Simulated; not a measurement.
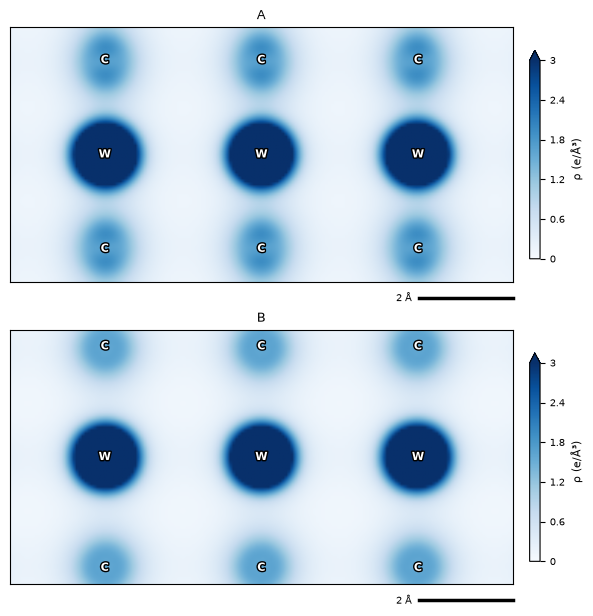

WC. The valence pseudo-density of two cells that differ in size and shape, on the (11̄0) plane of each (indices in the axes of the calculation cell), at one length scale and on one colour scale: B has 13.3 Å³ an atom and A 11.3.

A structure from a database of computed crystals, not necessarily the ambient phase.

The calculation used an electronic-structure code, DFT PBEsol, scalar-relativistic, plane waves, PAW.

In a PAW calculation such maps are meaningful between the atoms, not at the nuclei.

The larger cell:

```xyz
2
Lattice="0.0000 2.3681 2.3681 2.3681 0.0000 2.3681 2.3681 2.3681 0.0000" Properties=species:S:1:pos:R:3 pbc="T T T"
W     0.0000    0.0000    0.0000
C     2.3681    2.3681    2.3681
```

The smaller cell: a = 3.111 Å, b = 3.111 Å, c = 3.349 Å, α = 57.43°, β = 57.43°, γ = 65.13°.

Q: What changes from the larger cell to the smaller?

A: From the larger cell to the smaller, the shortest W–C contact goes from 2.37 to 2.02 Å, and the density at its midpoint from 0.46 to 0.96 e/Å³; the pressure goes from −57 to −13 GPa.

Of two timed runs behind this (PBEsol single point; inputs of 2 atoms), the shorter took 4.3 s of wall time and the longer 9.6 s, on one thread of Intel Xeon Platinum 8488C (Sapphire Rapids). The hosts were shared, and the program was a development build.
